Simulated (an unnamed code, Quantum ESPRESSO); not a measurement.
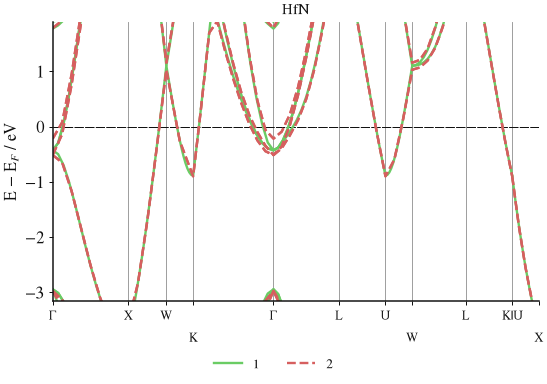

Band structures of rocksalt HfN, space group Fm-3m, 2 atoms in the primitive cell (cubic a = 4.512 Å), by two methods on the same cell. Each is counted from its own Fermi level.

> Which curve is which? The methods: PBEsol+SOC (Quantum ESPRESSO), PBEsol (unnamed code).

1 is PBEsol (unnamed code); 2 is PBEsol+SOC (Quantum ESPRESSO). PBEsol (unnamed code) gives a metal and PBEsol+SOC (Quantum ESPRESSO) gives a metal. Spin-orbit coupling splits levels that are degenerate without it.

Settings. PBEsol (unnamed code): unnamed-code PAW, no spin polarisation, no spin-orbit coupling, 10×10×10 k mesh, 420 eV cutoff, Fermi-Dirac smearing of 0.05 eV (unnamed code). PBEsol+SOC (Quantum ESPRESSO): PseudoDojo 0.4 FR PBEsol standard, spin-orbit coupling, no magnetisation, 10×10×10 k mesh, 1143 eV cutoff, Fermi-Dirac smearing of 0.05 eV (Quantum ESPRESSO).

The two runs differ in program as well. PBEsol (unnamed code): the PAW data sets were made with another functional.

The unnamed code was a development build. Quantum ESPRESSO was version 7.5.
